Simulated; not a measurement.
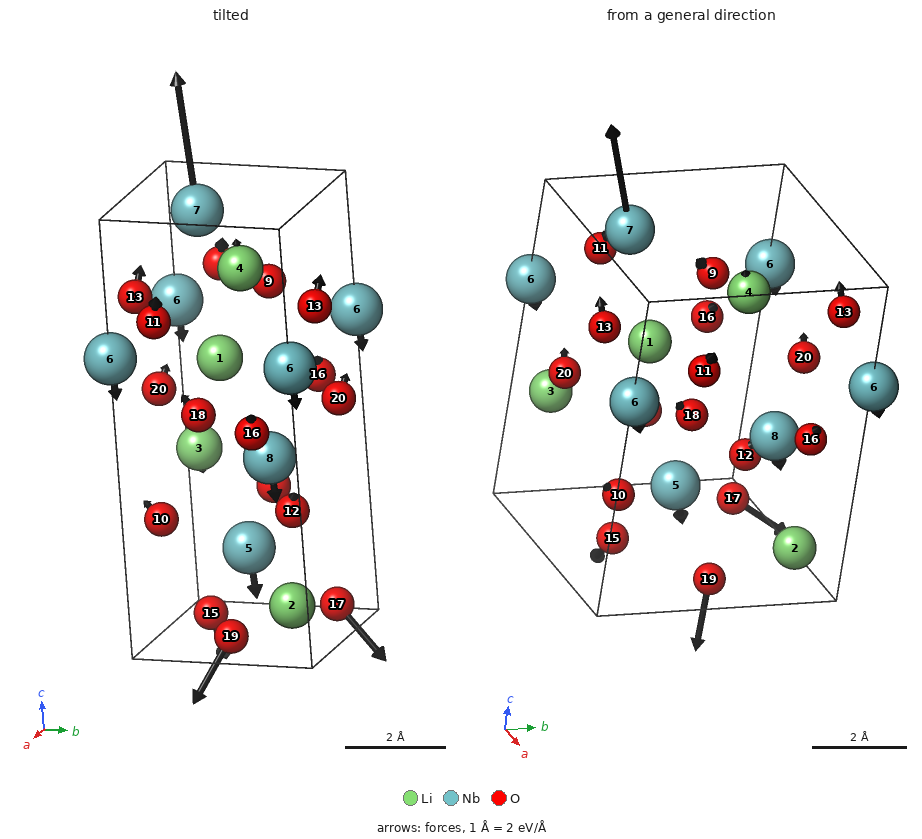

This spheres-only model is shown slightly off an axis and from a general direction. Thin lines show the simulation cell, with boundary atoms drawn in all their periodic places. The arrows are the computed forces on the atoms.

System: LiNbO3. Electronic-structure method: unnamed code, DFT PBE, scalar-relativistic, plane waves, PAW. Parameters: a kinetic-energy cutoff of 420 eV, 5×5×3 k-mesh, Gaussian smearing of 0.05 eV, no spin polarisation.

Would an optimiser stop at this geometry?

Answer. No. The atoms still feel forces of up to about 4.8 eV/Å, far above a usual threshold of 0.01 to 0.03 eV/Å.

Name the atom under the greatest force.

Answer. Nb7, about 4.8 eV/Å.

Provenance: a measured structure from the Crystallography Open Database. The crystal was then opened or pressed together across a cut. A calculation with the program used it as input.

Cost: the PBE single point behind this (20 atoms in its input) took 19 s of wall time on 2 threads of Intel Xeon 6975P-C (Granite Rapids), with a peak memory of 0.89 GiB. The host was shared, so the time is rough. The program was a development build.
